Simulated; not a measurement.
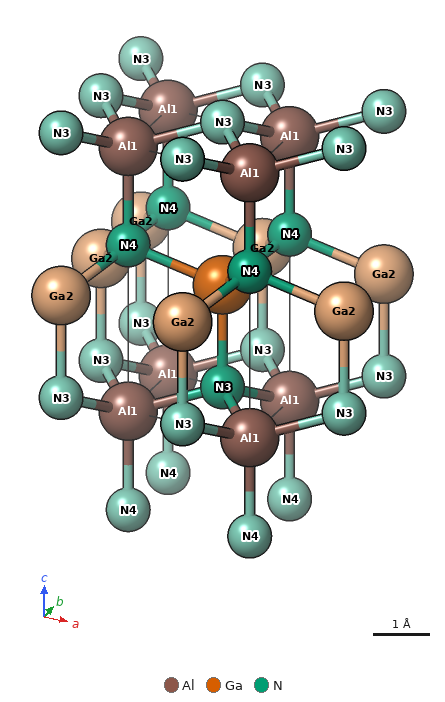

Fig. 1: The input geometry (ball-and-stick view of the cell of the calculation, seen slightly off an axis; neighbours outside the cell are drawn fainter; atoms are numbered from 1 in the order of the input).

# Geometry relaxation, with input and output: AlGaN₂

AlGaN₂ (P3m1, 4 atoms in the cell), computed with DFT r2SCAN, scalar-relativistic, plane waves, PAW, no spin polarisation.

The structure derives from a Materials Project entry. It belongs to a series of runs on one base structure; here: volume × 0.88, shape and atoms relaxed. Figures and captions count atoms from 1; the log counts them from 0 in places.

**The program's output**
```
Engine: dft, x86_64-unknown-linux-gnu
Pseudopotentials: kind: paw
Pseudopotential: Al, paw, valence charge 3, recommended cutoff 500 eV (meta_gga), Al.paw
Pseudopotential: Ga, paw, valence charge 13, recommended cutoff 500 eV (meta_gga), Ga.paw
Pseudopotential: N, paw, valence charge 5, recommended cutoff 500 eV (meta_gga), N.paw
Functional definition: r2SCAN
  parameter k0 = 0.174
  parameter k1 = 0.065
  parameter a1 = 4.9479
  exchange = r2scan_x(k0 = k0, k1 = k1, a1 = a1)
  correlation = r2scan_c
Crystal: 4 atoms, lattice volume = 38.351 Å³
Basis set: ecut = 500 eV, 989 PW (Γ), exchange–correlation on 96×96×144 points (64 copies of the dense FFT grid, shifted against one another)
Bands: 17, of which v1, the nominal top of the filled ones, is band 13 counted from 1 (12 counted from 0)
Symmetry: 6 space group operations
Space group: P3m1 (ITA 156), of the structure as read, at distance tolerance 3.4e-5 Å
k-points: 100 of 864 (time reversal used)
Non-local potential: Al, projectors of the file, l = 0: 2, l = 1: 2, l = 2: 1
Non-local potential: Ga, projectors of the file, l = 0: 2, l = 1: 2, l = 2: 3, l = 3: 1
Non-local potential: N, projectors of the file, l = 0: 2, l = 1: 2, l = 2: 1
PAW form: soft (Blöchl's): semilocal exchange-correlation on the pseudo side does not see the compensation charge
PAW frozen core: Al, regenerated for the run's functional (the file was generated under x = pbe(κ = 0.804, μ = 0.2195149727645171), c = pbe(β = 0.06672455060314922))
PAW frozen core: Ga, regenerated for the run's functional (the file was generated under x = pbe(κ = 0.804, μ = 0.2195149727645171), c = pbe(β = 0.06672455060314922))
PAW frozen core: N, regenerated for the run's functional (the file was generated under x = pbe(κ = 0.804, μ = 0.2195149727645171), c = pbe(β = 0.06672455060314922))
PAW one-centre angular grid: Al, 302 points (default); XC on 160 Gauss nodes
PAW one-centre angular grid: Ga, 590 points (default); XC on 160 Gauss nodes
PAW one-centre angular grid: N, 302 points (default); XC on 160 Gauss nodes
Initial density: superposition of atomic densities (neutral atoms: chi_scale 0, normalization atom), corrected by the library's trained network
Initial wavefunctions: pseudopotential atomic-orbital guess
Functional: x = r2scan, c = r2scan; τ floored in thin density (d = 2e-4 eV/Å³)
SCF iter   1: F=—  HF=-5104.219240 eV  |F-HF|=—  |Δ(HF+E_count)|=         —  Δρ=1.02e-2  dr2=2.58e-2  dr2_τ=3.57e-1  ethr=1.77e-3  ⟨swp⟩=6.1  Hψ=9319  notcnv=0
preconditioner: auto → none  [insulator: Δε(μ)=4.349 eV  Ē_g=17.731 eV  σ=0.020 eV  W_gap=1.00  n_scr=8 (ndim 8)  ℏωp=30.6 eV  f_vac=0.000  D(μ)=0.00/eV (n_scr^D=0)  ε∞_Penn≈4.0]
SCF iter   2: F=—  HF=-5104.345958 eV  |F-HF|=—  |Δ(HF+E_count)|=   1.27e-1  Δρ=4.78e-3  dr2=5.86e-3  dr2_τ=2.40e-4  ethr=9.91e-5  ⟨swp⟩=3.0  Hψ=4598  notcnv=0
SCF iter   3: F=—  HF=-5104.345296 eV  |F-HF|=—  |Δ(HF+E_count)|=   6.61e-4  Δρ=3.01e-3  dr2=1.27e-3  dr2_τ=1.06e-4  ethr=2.25e-5  ⟨swp⟩=2.0  Hψ=3234  notcnv=0
SCF iter   4: F=—  HF=-5104.345248 eV  |F-HF|=—  |Δ(HF+E_count)|=   4.79e-5  Δρ=6.17e-4  dr2=9.71e-5  dr2_τ=3.01e-5  ethr=4.89e-6  ⟨swp⟩=2.2  Hψ=2811  notcnv=0
SCF iter   5: F=—  HF=-5104.345246 eV  |F-HF|=—  |Δ(HF+E_count)|=   2.65e-6  Δρ=1.01e-4  dr2=3.84e-6  dr2_τ=2.95e-7  ethr=3.73e-7  ⟨swp⟩=2.3  Hψ=2902  notcnv=0
SCF iter   6: F=—  HF=-5104.345245 eV  |F-HF|=—  |Δ(HF+E_count)|=   8.15e-7  Δρ=3.77e-5  dr2=2.07e-7  dr2_τ=2.01e-8  ethr=1.48e-8  ⟨swp⟩=2.0  Hψ=2623  notcnv=0
SCF iter   7: F=-5104.345245 eV  HF=-5104.345245 eV  |F-HF|=6.23e-8  |Δ(HF+E_count)|=   1.40e-7  Δρ=1.61e-5  dr2=8.96e-8  dr2_τ=9.85e-9  ethr=3.85e-10  ⟨swp⟩=9.2  Hψ=12414  notcnv=0
SCF 1 converged in 7 iterations: F = -5104.345245 eV  dr2 = 8.96e-8
  greatest PAW one-centre occupation: 0.995 electrons in one spin orbital (limit 2), on the Ga atom at site 1 (counted from 0), in its partial waves of l = 2
relax step   1: F+E_penalty+E_count = -5104.34524499 eV  Δ(F+E_penalty+E_count) = +0.000e0 eV  max|allowed force component| = 3.357e-2 eV/Å  Δτ_max = 0.0000 Å  P = +33.824 GPa  Ω = 38.351 Å³  fix = [volume]  reactions: volume +33.824 GPa  (7 SCF iters, dr2 threshold 1.00e-7 eV, accepted)
Initial density: handed on by an earlier stage of this run
Initial wavefunctions: those handed on with the density
iter 1 solved again at ethr=1.94e-8 eV; its pass at ethr=3.10e-3 eV (dr2=5.03e-6 eV) is discarded
SCF iter   1: F=—  HF=-5104.345310 eV  |F-HF|=—  |Δ(HF+E_count)|=         —  Δρ=1.34e-4  dr2=5.72e-6  dr2_τ=1.90e-5  ethr=1.94e-8  ⟨swp⟩=2.1  Hψ=9535  notcnv=0
preconditioner: auto → none  [insulator: Δε(μ)=4.380 eV  Ē_g=17.588 eV  σ=0.020 eV  W_gap=1.00  n_scr=8 (ndim 8)  ℏωp=30.6 eV  f_vac=0.000  D(μ)=0.00/eV (n_scr^D=0)  ε∞_Penn≈4.0]
SCF iter   2: F=—  HF=-5104.345310 eV  |F-HF|=—  |Δ(HF+E_count)|=   2.92e-7  Δρ=5.77e-5  dr2=7.10e-7  dr2_τ=2.55e-8  ethr=1.94e-8  ⟨swp⟩=2.0  Hψ=2400  notcnv=0
SCF iter   3: F=—  HF=-5104.345310 eV  |F-HF|=—  |Δ(HF+E_count)|=   1.81e-8  Δρ=1.79e-5  dr2=1.23e-7  dr2_τ=6.41e-9  ethr=2.73e-9  ⟨swp⟩=2.2  Hψ=2918  notcnv=0
SCF iter   4: F=-5104.345310 eV  HF=-5104.345310 eV  |F-HF|=4.62e-10  |Δ(HF+E_count)|=   7.62e-9  Δρ=6.79e-6  dr2=8.37e-9  dr2_τ=1.05e-9  ethr=2.99e-10  ⟨swp⟩=7.8  Hψ=9704  notcnv=0
SCF 2 converged in 4 iterations: F = -5104.345310 eV  dr2 = 8.37e-9
relax step   2: F+E_penalty+E_count = -5104.34530997 eV  Δ(F+E_penalty+E_count) = -6.497e-5 eV  max|allowed force component| = 1.402e-2 eV/Å  Δτ_max = 0.0009 Å  P = +33.812 GPa  Ω = 38.351 Å³  energy of the carried Pulay correction = +5.665e-17 eV  fix = [volume]  reactions: volume +33.812 GPa  (4 SCF iters, dr2 threshold 7.79e-8 eV, accepted)
iter 1 solved again at ethr=6.03e-9 eV; its pass at ethr=3.10e-3 eV (dr2=1.57e-6 eV) is discarded
SCF iter   1: F=—  HF=-5104.345319 eV  |F-HF|=—  |Δ(HF+E_count)|=         —  Δρ=7.19e-5  dr2=1.75e-6  dr2_τ=6.59e-6  ethr=6.03e-9  ⟨swp⟩=2.8  Hψ=9586  notcnv=0
preconditioner: auto → none  [insulator: Δε(μ)=4.380 eV  Ē_g=17.587 eV  σ=0.020 eV  W_gap=1.00  n_scr=8 (ndim 8)  ℏωp=30.6 eV  f_vac=0.000  D(μ)=0.00/eV (n_scr^D=0)  ε∞_Penn≈4.0]
SCF iter   2: F=—  HF=-5104.345319 eV  |F-HF|=—  |Δ(HF+E_count)|=   1.39e-7  Δρ=2.73e-5  dr2=1.84e-7  dr2_τ=1.64e-8  ethr=6.03e-9  ⟨swp⟩=2.0  Hψ=2299  notcnv=0
SCF iter   3: F=—  HF=-5104.345319 eV  |F-HF|=—  |Δ(HF+E_count)|=   7.86e-9  Δρ=1.28e-5  dr2=3.77e-8  dr2_τ=3.48e-9  ethr=7.09e-10  ⟨swp⟩=2.4  Hψ=2594  notcnv=0
SCF iter   4: F=-5104.345319 eV  HF=-5104.345319 eV  |F-HF|=1.01e-9  |Δ(HF+E_count)|=   6.79e-9  Δρ=3.81e-6  dr2=2.88e-9  dr2_τ=4.01e-10  ethr=4.73e-11  ⟨swp⟩=7.0  Hψ=9244  notcnv=0
SCF 3 converged in 4 iterations: F = -5104.345319 eV  dr2 = 2.88e-9
relax step   3: F+E_penalty+E_count = -5104.34531879 eV  Δ(F+E_penalty+E_count) = -8.825e-6 eV  max|allowed force component| = 2.698e-3 eV/Å  Δτ_max = 0.0005 Å  P = +33.806 GPa  Ω = 38.351 Å³  energy of the carried Pulay correction = +2.124e-16 eV  fix = [volume]  reactions: volume +33.806 GPa  (4 SCF iters, dr2 threshold 1.23e-8 eV, accepted)
Initial wavefunctions: pseudopotential atomic-orbital guess (no wavefunctions were taken with the density)
iter 1 solved again at ethr=1.23e-8 eV; its pass at ethr=3.10e-3 eV (dr2=3.19e-6 eV) is discarded
SCF iter   1: F=—  HF=-5104.345317 eV  |F-HF|=—  |Δ(HF+E_count)|=         —  Δρ=4.03e-6  dr2=3.03e-9  dr2_τ=9.53e-10  ethr=1.23e-8  ⟨swp⟩=3.1  Hψ=14139  notcnv=0
SCF iter   2: F=—  HF=-5104.345318 eV  |F-HF|=—  |Δ(HF+E_count)|=   1.10e-6  Δρ=2.01e-6  dr2=9.45e-10  dr2_τ=2.11e-10  ethr=1.16e-11  ⟨swp⟩=2.0  Hψ=3001  notcnv=0
SCF iter   3: F=-5104.345318 eV  HF=-5104.345318 eV  |F-HF|=1.46e-10  |Δ(HF+E_count)|=  1.03e-10  Δρ=1.09e-6  dr2=1.41e-10  dr2_τ=2.39e-11  ethr=1.00e-12  ⟨swp⟩=4.7  Hψ=8634  notcnv=0
SCF 4 converged in 3 iterations: F = -5104.345318 eV  dr2 = 1.41e-10
relax step   4: F+E_penalty+E_count = -5104.34531798 eV  Δ(F+E_penalty+E_count) = +8.112e-7 eV  max|allowed force component| = 2.678e-3 eV/Å  Δτ_max = 0.0000 Å  P = +33.806 GPa  Ω = 38.351 Å³  fix = [volume]  reactions: volume +33.806 GPa  stress off target by 9.21e-3 GPa on what of the cell is left free  SCF on the basis re-selected at this cell (its energy is not comparable with the rows above)  (3 SCF iters)
```

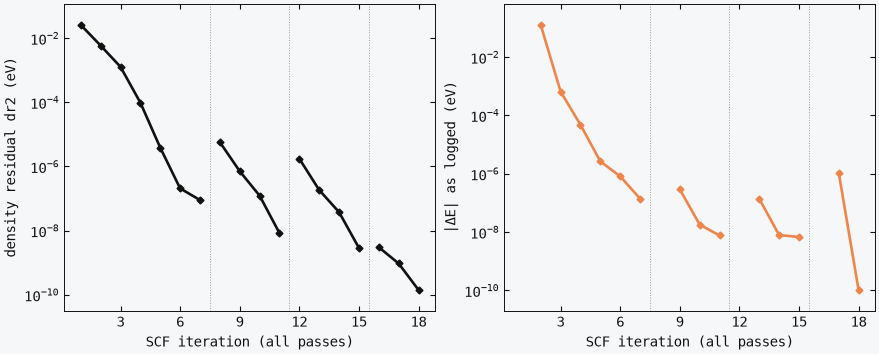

Fig. 2: Convergence of the self-consistent field: density residual dr2 and size of the energy change against the SCF iteration. The dotted lines part the SCF passes of the relaxation: geometry steps, rejected trials and re-solves on a re-selected basis. The passes take 7, 4, 4 and 3 iterations.

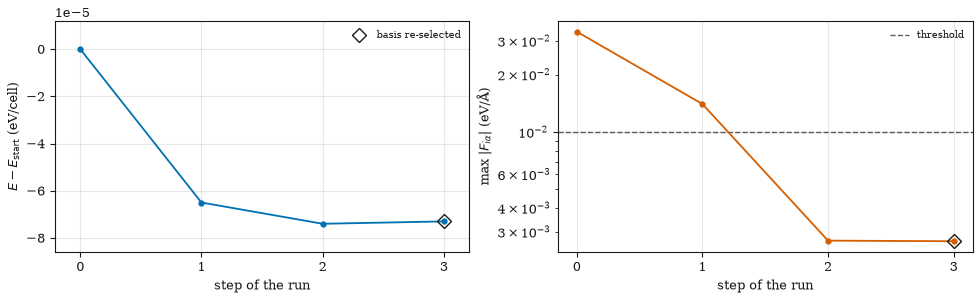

Fig. 3: Progress of the relaxation, step by step (the first geometry is step 0 here and step 1 in the log). No atom moves by more than 0.005 Å relative to the cell. The space group stays P3m1 (No. 156). After 2 geometry steps the energy has fallen by 0.1 meV per cell of the calculation. The largest force component goes from 0.034 to 0.0027 eV/Å. The pressure goes from 33.82 to 33.81 GPa. A last SCF at the same geometry on a re-selected plane-wave basis shifts the energy by +0.0 meV per cell of the calculation. (Atoms are counted from 1 in the order of the input.)

```
basis re-selected at this cell: Δ(F+E_penalty+E_count) = +8.112e-7 eV, ΔP = -0.000 GPa vs the last step (what re-selecting the basis moved, of the pressure what is left beyond the Pulay correction that the steps carried, after the strain that the cell walked since its last selection, with what the two solves' SCF thresholds leave and, on support functions, any second-order correction that the steps lacked; it is no measure of the basis error at this ecutwfc). This SCF's stress stands 9.21e-3 GPa from its target on what of the cell is left free (relax.cell.stress_tol is 1.00e-1 GPa) and its largest allowed force component is 2.68e-3 eV/Å (relax.f_tol is 1.00e-2 eV/Å): within both
SCF converged after 3 iterations
Free energy (F): -5104.345318 eV
Harris-Foulkes:  -5104.345318 eV  (|F-HF|=1.46e-10)
Internal energy: -5104.345318 eV  (E = F + TS)
E sigma→0 (E₀):  -5104.345318 eV
Fermi energy:    12.331501 eV
--- Per-component energies (eV) ---
  E_band       = 28.636786
  E_kinetic    = 419.808411
  E_local      = -2461.287232  (includes V_loc(G=0)·N_el)
  E_nonlocal   = 532.733029
  E_hartree    = 1133.399347
  E_xc         = -224.709680
  E_vxc        = -268.332503  (∫ρ·V_xc dr)
  E_paw        = -2740.231783  (= ΣΔE_a)
  E_vpaw       = -475.487416  (= ΣTr[D̂ρ^β])
  E_aug_tail   = -0.000007  (compensation charges beyond the density's cutoff)
  E_vtau       = 14.403771  (kinetic-family band-sum trace: ∫τ·v_τ [+ j·A + Jᵃ·Aᵃ] dr)
  E_ewald      = -1763.285095
  E_core_change = -0.772307  (= ΣΔE_core)
  E_smearing   = -0.000000  (= −TS)
  E_closure    = -0.000000  (closes the sum)
  Σ components = -5104.345318   (vs F -5104.345318, Δ=0.00e0)
--- Forces (eV/Å), atoms counted from 1 ---
  atom   1  Al    -0.00000000     0.00000000     0.00189269
  atom   2  Ga     0.00000000    -0.00000000     0.00260932
  atom   3  N     -0.00000000     0.00000000    -0.00204517
  atom   4  N      0.00000000    -0.00000000    -0.00273058
  max |Σ_I F_I| component: 2.74e-4 eV/Å
--- Stress (GPa, compression-positive) ---
       33.800925       0.000000       0.000000
        0.000000      33.800925       0.000000
        0.000000       0.000000      33.814743
  P = ⅓ Tr σ = 33.8055 GPa (338.055 kbar)
--- Band table (eV; the first three rows and the last of 100) ---
  k-point 0: bands = ["-7.4061", "-5.6315", "-3.5454", "-3.5454", "-3.1201", "-3.1201", "-2.5239", "2.6248", "8.7024", "8.7024", "9.9664", "10.1416", "10.1416", "14.5213", "17.3541", "21.5982", "22.3226"]
  k-point 1: bands = ["-7.3001", "-5.7264", "-3.5456", "-3.5456", "-3.1207", "-3.1207", "-2.7410", "3.1423", "8.7459", "8.7459", "9.3242", "10.0957", "10.0957", "15.0353", "17.4144", "21.4076", "22.2562"]
  k-point 2: bands = ["-7.0133", "-6.0015", "-3.5458", "-3.5458", "-3.1220", "-3.1220", "-3.0991", "4.3702", "7.9451", "8.8433", "8.8433", "9.9933", "9.9933", "16.0173", "17.4830", "21.0112", "22.0910"]
  k-point 99: bands = ["-5.7419", "-4.7742", "-3.3992", "-3.2519", "-3.1592", "-2.7639", "-1.4831", "3.3562", "4.6136", "5.1367", "5.5290", "8.5820", "8.8350", "18.0183", "18.2726", "18.6952", "18.8924"]
--- Relaxed structure (3 steps of the walk, 3 accepted, 1 SCFs on fresh bases) ---
  F+E_penalty+E_count = -5104.34531798 eV   max|allowed force component| = 2.678e-3 eV/Å   (the final SCF, on the basis selected at the relaxed cell)
  cell:  # Å, volume = 38.3513 Å³
    - [3.015110127880547, 2.8875534606029196e-11, 1.1517632950140769e-20]
    - [-1.5075550639652806, 2.611161965937863, -1.5733379201361426e-20]
    - [1.8623927382245078e-20, -1.8623927381896623e-20, 4.871286100004215]
  atoms:
    - { symbol: Al, position: [-2.775823046099727e-17, 7.253172432594234e-21, 1.0002687601133076] }
    - { symbol: Ga, position: [0.6666666666666667, 0.33333333333333337, 0.49694537286288765] }
    - { symbol: N, position: [0.6666666666666667, 0.33333333333333337, 0.11137245729555192] }
    - { symbol: N, position: [-2.7756393783611763e-17, 2.2352764982842887e-21, 0.6278134198282532] }
```

**Trajectory as extended XYZ (Å, eV, eV/Å), 4 frames, from step=1 to step=4**
```
4
Lattice="3.0143 0.0000 0.0000 -1.5071 2.6104 0.0000 0.0000 0.0000 4.8740" Properties=species:S:1:pos:R:3:forces:R:3 step=1 energy=-5104.34525 pressure_GPa=33.82
Al    0.0000    0.0000    4.8739    0.0000   0.0000   0.0335
Ga    1.5071    0.8701    2.4226    0.0000   0.0000  -0.0289
N     1.5071    0.8701    0.5442    0.0000   0.0000  -0.0293
N     0.0000    0.0000    3.0596    0.0000   0.0000   0.0245
4
Lattice="3.0149 0.0000 0.0000 -1.5074 2.6110 0.0000 0.0000 0.0000 4.8721" Properties=species:S:1:pos:R:3:forces:R:3 step=2 energy=-5104.34531 pressure_GPa=33.81
Al    0.0000    0.0000    4.8729    0.0000   0.0000   0.0140
Ga    1.5074    0.8703    2.4213    0.0000   0.0000  -0.0054
N     1.5074    0.8703    0.5431    0.0000   0.0000  -0.0140
N     0.0000    0.0000    3.0586    0.0000   0.0000   0.0053
4
Lattice="3.0151 0.0000 0.0000 -1.5076 2.6112 0.0000 0.0000 0.0000 4.8713" Properties=species:S:1:pos:R:3:forces:R:3 step=3 energy=-5104.34532 pressure_GPa=33.81
Al    0.0000    0.0000    4.8726    0.0000   0.0000   0.0018
Ga    1.5076    0.8704    2.4208    0.0000   0.0000   0.0026
N     1.5076    0.8704    0.5425    0.0000   0.0000  -0.0020
N     0.0000    0.0000    3.0583    0.0000   0.0000  -0.0027
4
Lattice="3.0151 0.0000 0.0000 -1.5076 2.6112 0.0000 0.0000 0.0000 4.8713" Properties=species:S:1:pos:R:3:forces:R:3 step=4 energy=-5104.34532 pressure_GPa=33.81
Al    0.0000    0.0000    4.8726    0.0000   0.0000   0.0019
Ga    1.5076    0.8704    2.4208    0.0000   0.0000   0.0026
N     1.5076    0.8704    0.5425    0.0000   0.0000  -0.0020
N     0.0000    0.0000    3.0583    0.0000   0.0000  -0.0027
```

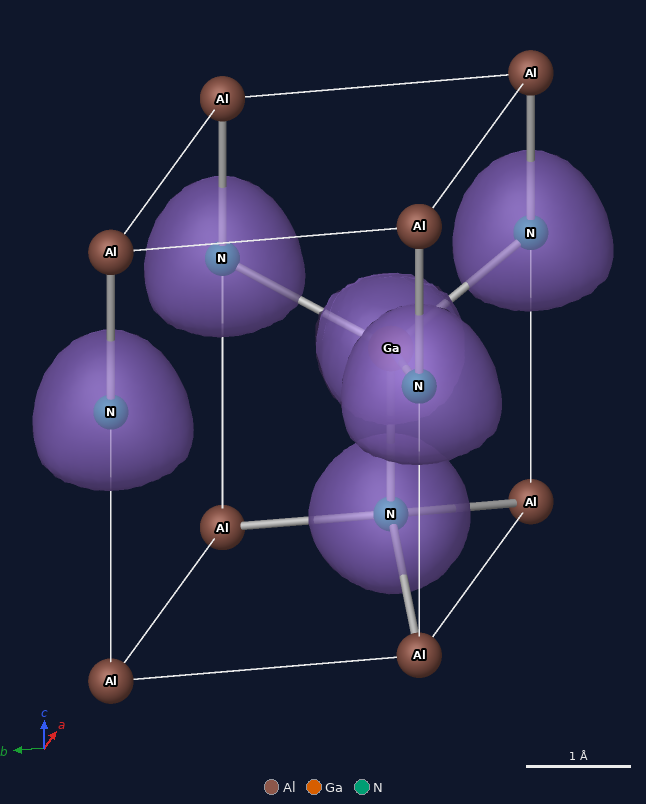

Fig. 4: Isosurface of the valence pseudo-density at 1 e/Å³ (purple), seen at an oblique angle. Sticks mark near contacts. The outline is the cell set on symmetry axes. At this value the density breaks into separate islands; it holds about 65 % of the electrons treated as valence (semicore included). It is pinched off along the Al–N (1.81 Å) and Ga–N (1.85 Å) contacts. On the grid the lowest density along these lines, outside the cores, is 0.65 e/Å³ (Al–N, 1.81 Å) and 0.86 e/Å³ (Ga–N, 1.85 Å). In a PAW calculation such maps are meaningful between the atoms, not at the nuclei.

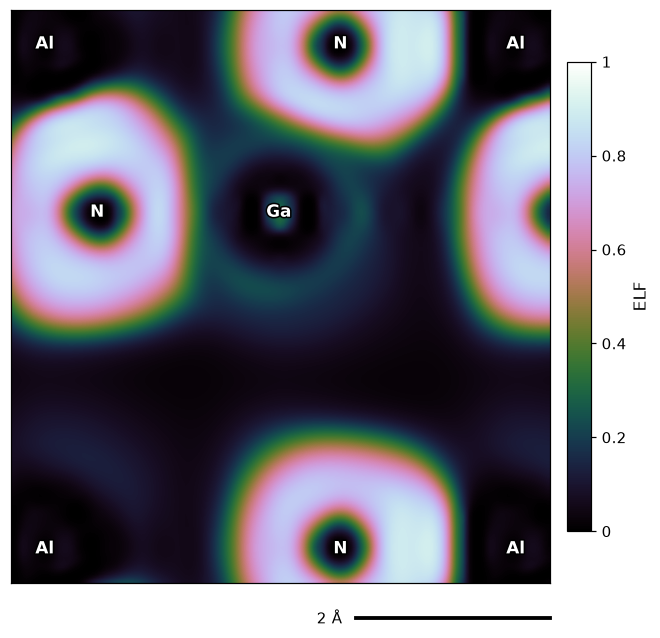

Fig. 5: ELF on the (110) plane of the conventional cell. Atoms in the plane: Al, Ga and N. Ga–N (1.85 Å): the ELF is about 0.50 at the midpoint.

This output came from the following input.

**Input file**
```yaml
crystal:
  lattice:
    - [3.0142596059, 0.0, 0.0]
    - [-1.507129803, 2.6104253923, 0.0]
    - [0.0, 0.0, 4.8740355118]
  atoms:
    - { symbol: Al, position: [0.0, 0.0, 0.9999819791] }
    - { symbol: Ga, position: [0.6666666667, 0.3333333333, 0.4970347114] }
    - { symbol: "N", position: [0.6666666667, 0.3333333333, 0.1116582797] }
    - { symbol: "N", position: [0.0, 0.0, 0.6277250399] }
basis:
  ecutwfc: 500
kpoints:
  mp_grid: { grid: [12, 12, 6] }
hamiltonian:
  xc: r2scan
scf:
  occupations: { method: gaussian, width: 0.02 }
output:
  forces: true
  stress: true
  eigenvalues: true
  write_density: true
  write_potential: true
  elf: true
  volumetric_format: npy
relax:
  adjacent_minimum: "off"
  f_tol: 0.01
  max_steps: 30
  cell: { stress_tol: 0.1, fix: [volume] }
```

Launched with:
```bash
dft run input.yaml --threads 1 --pin off --max-ram 2560MiB --backend cpu --events-out ev --progress --plain --runs-dir out
```

**Summary**

```tsv
quantity	value
outcome	converged
space group (tolerance 0.01 Å)	P3m1 (156)
electrons treated	26
free energy	−5104.3453 eV
Fermi energy	12.332 eV
gap on the k-point mesh	4.38 eV
pressure	33.81 GPa
final volume	38.35 Å³
largest force (length of the vector) at the end	0.003 eV/Å
final cell	a = 3.015 Å, b = 3.015 Å, c = 4.871 Å, α = 90.00°, β = 90.00°, γ = 120.00°
hardware	1 thread of Intel Xeon (Granite Rapids), 192 GiB of memory available, shared host
wall time	25 s
peak memory	0.56 GiB
```

**Notes**

The cell is under a pressure of 34 GPa at this level, so it is not at its volume of zero pressure.
